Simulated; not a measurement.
**Geometry relaxation, with input and output: SnS (part 2 of 2)**

SnS (Pnma, 8 atoms in the cell); DFT PBE, scalar-relativistic, plane waves, PAW, no spin polarisation; cutoff 420 eV, 4×8×6 k-mesh, Gaussian smearing of 0.02 eV. The structure comes from a database or a generator, so it may or may not be a known phase.

Geometry of the input (Å; fractional positions):
```
11.3200  0.0000  0.0000
0.0000  4.0500  0.0000
0.0000  0.0000  4.2420
Sn 0.6220  0.2500  0.5981
Sn 0.8780  0.7500  0.0981
Sn 0.1220  0.2500  0.9019
Sn 0.3780  0.7500  0.4019
S  0.3507  0.2500  0.9790
S  0.1493  0.7500  0.4790
S  0.8507  0.2500  0.5210
S  0.6493  0.7500  0.0210
```

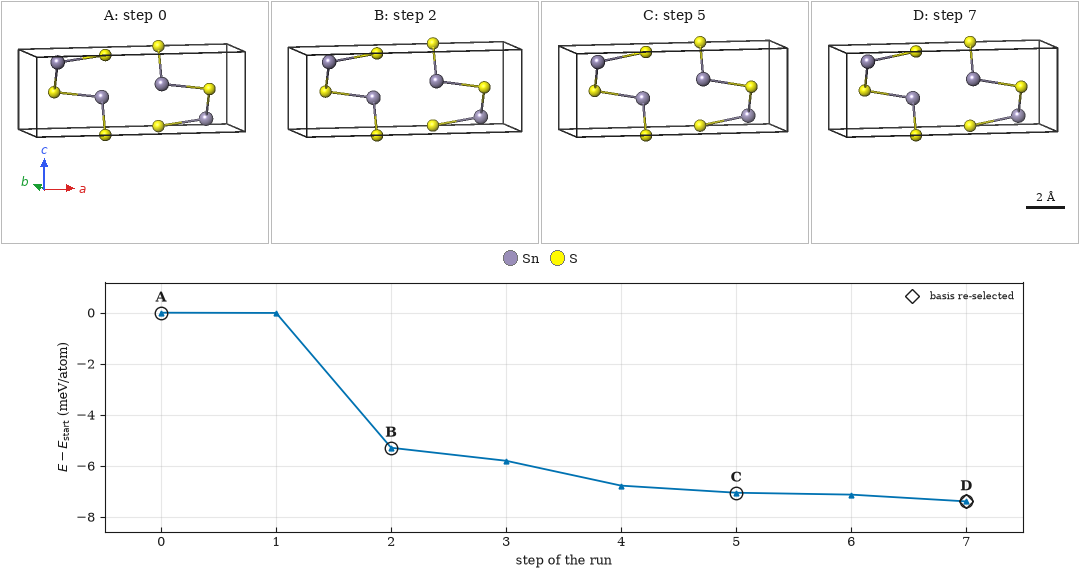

Figure 1. Frames of the relaxation (ball-and-stick view of the cell of the calculation, seen slightly off an axis) above the curves, on which the letters mark them (the first geometry is step 0 here and step 1 in the log).

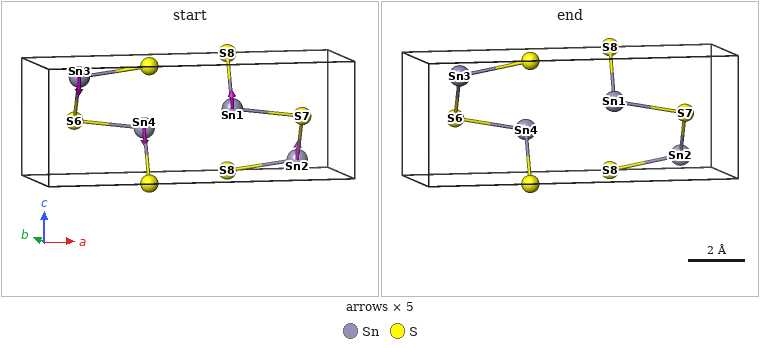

Figure 2. Before (left) and after (right) the relaxation, at one scale (ball-and-stick view of the cell of the calculation, seen slightly off an axis). The pink arrows give the displacements (without the part carried along by the change of the cell), magnified 5 times. The largest moves relative to the cell, 0.14 Å, are those of Sn1, Sn2, Sn3 and Sn4. Largest moves by element: Sn 0.14 Å, S 0.01 Å. The volume changes by +5.4 %, with a 11.320 → 11.447 Å (+1.1 %), b 4.050 → 4.025 Å (−0.6 %), c 4.242 → 4.447 Å (+4.8 %). Distances before and after: Sn1–S7 2.609 → 2.657 Å, Sn1–S8 2.723 → 2.686 Å. Among the angles that change: Sn3–S5–Sn4 101.3° → 103.6°. The space group stays Pnma (No. 62). After 6 geometry steps the energy has fallen by 7.1 meV per atom. The largest force component goes from 0.1 to 0.0037 eV/Å. Pressure: 1.45 GPa at the start and 0.00 GPa at the end. A last SCF at the same geometry on a re-selected plane-wave basis shifts the energy by −0.3 meV per atom. (Atoms are counted from 1 in the order of the input.)

```
basis re-selected at this cell: Δ(F+E_penalty+E_count) = -2.122e-3 eV, ΔP = +0.001 GPa vs the last step (what re-selecting the basis moved, of the pressure what is left beyond the Pulay correction that the steps carried, after the strain that the cell walked since its last selection, with what the two solves' SCF thresholds leave and, on support functions, any second-order correction that the steps lacked; it is no measure of the basis error at this ecutwfc). The dense FFT grid was sized anew with the basis: this SCF ran on 80×27×30 points, the steps before it on 80×30×30, so part of this shift can come from that change (see relax.cell in the input reference). This SCF's stress stands 1.74e-2 GPa from its target on what of the cell is left free (relax.cell.stress_tol is 5.00e-2 GPa) and its largest allowed force component is 3.70e-3 eV/Å (relax.f_tol is 1.00e-2 eV/Å): within both
SCF converged after 5 iterations
Free energy (F): -27708.747578 eV
Harris-Foulkes:  -27708.747578 eV  (|F-HF|=7.28e-12)
Internal energy: -27708.747578 eV  (E = F + TS)
E sigma→0 (E₀):  -27708.747578 eV
Fermi energy:    7.869287 eV
--- Per-component energies (eV) ---
  E_band       = -458.818418
  E_kinetic    = 1164.612048
  E_local      = -4499.919966  (includes V_loc(G=0)·N_el)
  E_nonlocal   = -16.614007
  E_hartree    = 2524.857294
  E_xc         = -1919.385517
  E_vxc        = -733.302202  (∫ρ·V_xc dr)
  E_paw        = -18935.728178  (= ΣΔE_a)
  E_vpaw       = -1423.308931  (= ΣTr[D̂ρ^β])
  E_aug_tail   = 0.000005  (compensation charges beyond the density's cutoff)
  E_ewald      = -6026.569258
  E_smearing   = -0.000000  (= −TS)
  E_closure    = -0.000000  (closes the sum)
  Σ components = -27708.747578   (vs F -27708.747578, Δ=0.00e0)
--- Forces (eV/Å), atoms counted from 1 ---
  atom   1  Sn     0.00307650    -0.00000000     0.00240566
  atom   2  Sn    -0.00307650    -0.00000000     0.00240566
  atom   3  Sn     0.00307650     0.00000000    -0.00240566
  atom   4  Sn    -0.00307650     0.00000000    -0.00240566
  atom   5  S     -0.00345709    -0.00000000     0.00369711
  atom   6  S      0.00345709    -0.00000000     0.00369711
  atom   7  S     -0.00345709     0.00000000    -0.00369711
  atom   8  S      0.00345709     0.00000000    -0.00369711
  max |Σ_I F_I| component: 1.30e-18 eV/Å
--- Stress (GPa, compression-positive) ---
       -0.017425      -0.000000      -0.000000
       -0.000000      -0.010484      -0.000000
       -0.000000      -0.000000       0.013820
  P = ⅓ Tr σ = -0.0047 GPa (-0.047 kbar)
--- Band table (eV; the first three rows and the last of 60) ---
  k-point 0: bands = ["-13.7502", "-13.7399", "-13.7333", "-13.7285", "-13.7245", "-13.7210", "-13.7199", "-13.7164", "-13.7081", "-13.7070", "-13.6997", "-13.6920", "-13.6900", "-13.6879", "-13.6711", "-13.6681", "-13.6606", "-13.6596", "-13.6568", "-13.6496", "-6.0253", "-5.7572", "-4.8635", "-4.4690", "0.4367", "1.3541", "2.2077", "2.8049", "2.8900", "4.0494", "4.2266", "4.3003", "4.4170", "4.5579", "5.2750", "5.4779", "5.6998", "6.3439", "6.7545", "6.9946", "8.5534", "10.4321", "10.4341", "10.4396", "10.8106", "11.2481", "11.4589", "12.3234"]
  k-point 1: bands = ["-13.7486", "-13.7389", "-13.7338", "-13.7287", "-13.7256", "-13.7217", "-13.7212", "-13.7171", "-13.7051", "-13.7040", "-13.6990", "-13.6913", "-13.6905", "-13.6878", "-13.6709", "-13.6674", "-13.6613", "-13.6588", "-13.6582", "-13.6502", "-5.9109", "-5.6505", "-4.8664", "-4.5104", "0.1106", "1.1443", "1.6673", "2.2793", "2.8703", "4.2867", "4.3729", "4.6889", "4.7505", "5.0160", "5.3366", "5.7207", "5.8428", "6.4406", "6.8063", "6.9931", "8.7117", "9.5715", "10.4453", "10.5098", "10.6452", "10.6906", "11.7253", "11.8227"]
  k-point 2: bands = ["-13.7445", "-13.7363", "-13.7356", "-13.7299", "-13.7274", "-13.7253", "-13.7215", "-13.7190", "-13.6980", "-13.6976", "-13.6970", "-13.6920", "-13.6909", "-13.6881", "-13.6697", "-13.6657", "-13.6635", "-13.6612", "-13.6569", "-13.6520", "-5.6030", "-5.3612", "-4.9492", "-4.6733", "-0.2838", "0.5816", "0.8600", "1.5505", "3.2449", "4.5564", "4.7613", "5.0334", "5.4026", "5.4228", "5.4841", "5.6854", "6.1636", "6.9186", "6.9391", "7.3402", "8.7001", "9.3378", "9.3952", "9.9426", "9.9523", "10.4369", "10.6880", "11.1928"]
  k-point 59: bands = ["-13.7476", "-13.7476", "-13.7476", "-13.7476", "-13.7138", "-13.7138", "-13.7138", "-13.7138", "-13.6973", "-13.6973", "-13.6973", "-13.6973", "-13.6791", "-13.6791", "-13.6791", "-13.6791", "-13.6518", "-13.6518", "-13.6518", "-13.6518", "-4.6515", "-4.6515", "-4.6515", "-4.6515", "0.8478", "0.8478", "0.8478", "0.8478", "3.1402", "3.1402", "3.1402", "3.1402", "3.8700", "3.8700", "3.8700", "3.8700", "5.9429", "5.9429", "5.9429", "5.9429", "10.2036", "10.2036", "10.2036", "10.2036", "11.8478", "11.8478", "11.8478", "11.8478"]
--- Relaxed structure (7 steps of the walk, 7 accepted, 1 SCFs on fresh bases) ---
  F+E_penalty+E_count = -27708.74757834 eV   max|allowed force component| = 3.697e-3 eV/Å   (the final SCF, on the basis selected at the relaxed cell)
  cell:  # Å, volume = 204.9024 Å³
    - [11.44669227141437, 3.5748113506568897e-32, -1.2605913710211138e-32]
    - [1.2789741206587048e-32, 4.025428776685403, 9.494135957324497e-18]
    - [-4.723877092200435e-33, 9.944228096538463e-18, 4.446875667515731]
  atoms:
    - { symbol: Sn, position: [0.6215861456539638, 0.25, 0.629778974554931] }
    - { symbol: Sn, position: [0.8784138543460359, 0.75, 0.12977897455493098] }
    - { symbol: Sn, position: [0.12158614565396383, 0.25, 0.8702210254450691] }
    - { symbol: Sn, position: [0.37841385434603614, 0.75, 0.37022102544506896] }
    - { symbol: S, position: [0.3500031517349667, 0.25, 0.976820368782687] }
    - { symbol: S, position: [0.14999684826503332, 0.75, 0.476820368782687] }
    - { symbol: S, position: [0.8500031517349664, 0.25, 0.5231796312173129] }
    - { symbol: S, position: [0.6499968482650332, 0.75, 0.02317963121731303] }
```

Trajectory as extended XYZ (Å, eV, eV/Å), 8 frames, from step=1 to step=8
```
8
Lattice="11.3200 0.0000 0.0000 0.0000 4.0500 0.0000 0.0000 0.0000 4.2420" Properties=species:S:1:pos:R:3:forces:R:3 step=1 energy=-27708.68845 pressure_GPa=1.45
Sn    7.0410    1.0125    2.5371   -0.0762   0.0000   0.0571
Sn    9.9390    3.0375    0.4161    0.0762   0.0000   0.0571
Sn    1.3810    1.0125    3.8259   -0.0762   0.0000  -0.0571
Sn    4.2790    3.0375    1.7049    0.0762   0.0000  -0.0571
S     3.9699    1.0125    4.1529    0.1036   0.0000   0.0555
S     1.6901    3.0375    2.0319   -0.1036   0.0000   0.0555
S     9.6299    1.0125    2.2101    0.1036   0.0000  -0.0555
S     7.3501    3.0375    0.0891   -0.1036   0.0000  -0.0555
8
Lattice="11.8314 0.0000 0.0000 0.0000 4.1416 0.0000 0.0000 0.0000 4.3814" Properties=species:S:1:pos:R:3:forces:R:3 step=2 energy=-27708.68853 pressure_GPa=-1.17
Sn    7.4423    1.0354    2.6730   -0.0212   0.0000   0.0353
Sn   10.3049    3.1062    0.4823    0.0212   0.0000   0.0353
Sn    1.5265    1.0354    3.8991   -0.0212   0.0000  -0.0353
Sn    4.3892    3.1062    1.7084    0.0212   0.0000  -0.0353
S     4.1275    1.0354    4.3253   -0.0621   0.0000   0.0209
S     1.7882    3.1062    2.1346    0.0621   0.0000   0.0209
S    10.0432    1.0354    2.2468   -0.0621   0.0000  -0.0209
S     7.7040    3.1062    0.0561    0.0621   0.0000  -0.0209
8
Lattice="11.6669 0.0000 0.0000 0.0000 4.0717 0.0000 0.0000 0.0000 4.3517" Properties=species:S:1:pos:R:3:forces:R:3 step=3 energy=-27708.73077 pressure_GPa=-0.27
Sn    7.2978    1.0179    2.6845   -0.0356   0.0000   0.0487
Sn   10.2026    3.0538    0.5087    0.0356   0.0000   0.0487
Sn    1.4643    1.0179    3.8431   -0.0356   0.0000  -0.0487
Sn    4.3692    3.0538    1.6672    0.0356   0.0000  -0.0487
S     4.0650    1.0179    4.2376    0.0338   0.0000   0.0604
S     1.7685    3.0538    2.0617   -0.0338   0.0000   0.0604
S     9.8985    1.0179    2.2900    0.0338   0.0000  -0.0604
S     7.6019    3.0538    0.1142   -0.0338   0.0000  -0.0604
8
Lattice="11.5386 0.0000 0.0000 0.0000 4.0477 0.0000 0.0000 0.0000 4.3545" Properties=species:S:1:pos:R:3:forces:R:3 step=4 energy=-27708.73485 pressure_GPa=0.02
Sn    7.1943    1.0119    2.6359    0.0007   0.0000   0.0664
Sn   10.1136    3.0357    0.4587   -0.0007   0.0000   0.0664
Sn    1.4250    1.0119    3.8959    0.0007   0.0000  -0.0664
Sn    4.3443    3.0357    1.7186   -0.0007   0.0000  -0.0664
S     4.0287    1.0119    4.2919    0.0248   0.0000   0.0408
S     1.7406    3.0357    2.1146   -0.0248   0.0000   0.0408
S     9.7980    1.0119    2.2399    0.0248   0.0000  -0.0408
S     7.5098    3.0357    0.0626   -0.0248   0.0000  -0.0408
8
Lattice="11.4899 0.0000 0.0000 0.0000 4.0361 0.0000 0.0000 0.0000 4.3938" Properties=species:S:1:pos:R:3:forces:R:3 step=5 energy=-27708.74264 pressure_GPa=0.28
Sn    7.1569    1.0090    2.7282   -0.0386   0.0000  -0.0218
Sn   10.0780    3.0270    0.5313    0.0386   0.0000  -0.0218
Sn    1.4119    1.0090    3.8625   -0.0386   0.0000   0.0218
Sn    4.3330    3.0270    1.6656    0.0386   0.0000   0.0218
S     4.0199    1.0090    4.3116    0.0008   0.0000  -0.0306
S     1.7250    3.0270    2.1147   -0.0008   0.0000  -0.0306
S     9.7649    1.0090    2.2791    0.0008   0.0000   0.0306
S     7.4700    3.0270    0.0822   -0.0008   0.0000   0.0306
8
Lattice="11.4487 0.0000 0.0000 0.0000 4.0347 0.0000 0.0000 0.0000 4.4273" Properties=species:S:1:pos:R:3:forces:R:3 step=6 energy=-27708.74487 pressure_GPa=0.04
Sn    7.1165    1.0087    2.7934   -0.0016   0.0000  -0.0081
Sn   10.0565    3.0261    0.5797    0.0016   0.0000  -0.0081
Sn    1.3922    1.0087    3.8476   -0.0016   0.0000   0.0081
Sn    4.3321    3.0261    1.6339    0.0016   0.0000   0.0081
S     4.0077    1.0087    4.3147   -0.0011   0.0000   0.0028
S     1.7167    3.0261    2.1010    0.0011   0.0000   0.0028
S     9.7320    1.0087    2.3263   -0.0011   0.0000  -0.0028
S     7.4410    3.0261    0.1126    0.0011   0.0000  -0.0028
8
Lattice="11.4467 0.0000 0.0000 0.0000 4.0254 0.0000 0.0000 0.0000 4.4469" Properties=species:S:1:pos:R:3:forces:R:3 step=7 energy=-27708.74546 pressure_GPa=-0.01
Sn    7.1151    1.0064    2.8005    0.0027   0.0000   0.0021
Sn   10.0549    3.0191    0.5771   -0.0027   0.0000   0.0021
Sn    1.3918    1.0064    3.8698    0.0027   0.0000  -0.0021
Sn    4.3316    3.0191    1.6463   -0.0027   0.0000  -0.0021
S     4.0064    1.0064    4.3438   -0.0032   0.0000   0.0034
S     1.7170    3.0191    2.1204    0.0032   0.0000   0.0034
S     9.7297    1.0064    2.3265   -0.0032   0.0000  -0.0034
S     7.4403    3.0191    0.1031    0.0032   0.0000  -0.0034
8
Lattice="11.4467 0.0000 0.0000 0.0000 4.0254 0.0000 0.0000 0.0000 4.4469" Properties=species:S:1:pos:R:3:forces:R:3 step=8 energy=-27708.74758 pressure_GPa=-0.00
Sn    7.1151    1.0064    2.8005    0.0031   0.0000   0.0024
Sn   10.0549    3.0191    0.5771   -0.0031   0.0000   0.0024
Sn    1.3918    1.0064    3.8698    0.0031   0.0000  -0.0024
Sn    4.3316    3.0191    1.6463   -0.0031   0.0000  -0.0024
S     4.0064    1.0064    4.3438   -0.0035   0.0000   0.0037
S     1.7170    3.0191    2.1204    0.0035   0.0000   0.0037
S     9.7297    1.0064    2.3265   -0.0035   0.0000  -0.0037
S     7.4403    3.0191    0.1031    0.0035   0.0000  -0.0037
```

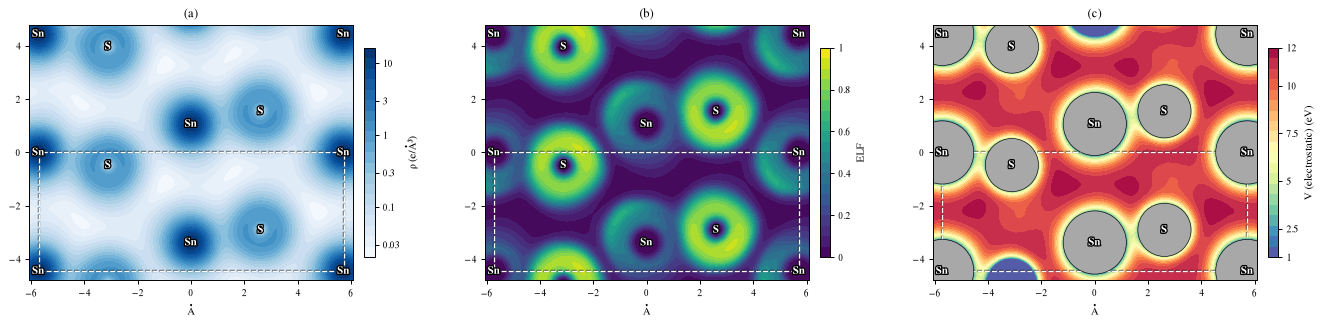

Figure 3. (a) valence charge density (pseudo); (b) ELF; (c) electrostatic potential (local pseudopotential plus Hartree) felt by an electron on the (010) plane of the conventional cell. Grey discs, where drawn, cover atomic cores. Sn–S (2.66 Å): ρ is about 0.37 e/Å³ halfway; the ELF is about 0.50 at the midpoint. Away from the nuclei the density in this plane falls to 0.02 e/Å³ at its lowest. Outside the cores the potential energy rises away from the atoms and is highest about 2.0 Å from the nearest atoms; outside the discs it spans about 10 eV, and its zero is arbitrary. The fields are those of the smooth PAW valence density.

Summary

| quantity | value |
| --- | --- |
| outcome | converged |
| space group (tolerance 0.01 Å) | Pnma (62) |
| electrons treated | 80 |
| free energy | −27708.7476 eV |
| Fermi energy | 7.869 eV |
| gap on the k-point mesh | 1.05 eV |
| pressure | 0.00 GPa |
| final volume | 204.90 Å³ |
| largest force (length of the vector) at the end | 0.005 eV/Å |
| final cell | a = 11.447 Å, b = 4.025 Å, c = 4.447 Å, α = 90.00°, β = 90.00°, γ = 90.00° |
| wall time | 6.5 min |
| peak memory | 0.69 GiB |

Hardware: one thread of Arm Neoverse V1. The host was shared with other jobs. The program was a development build.
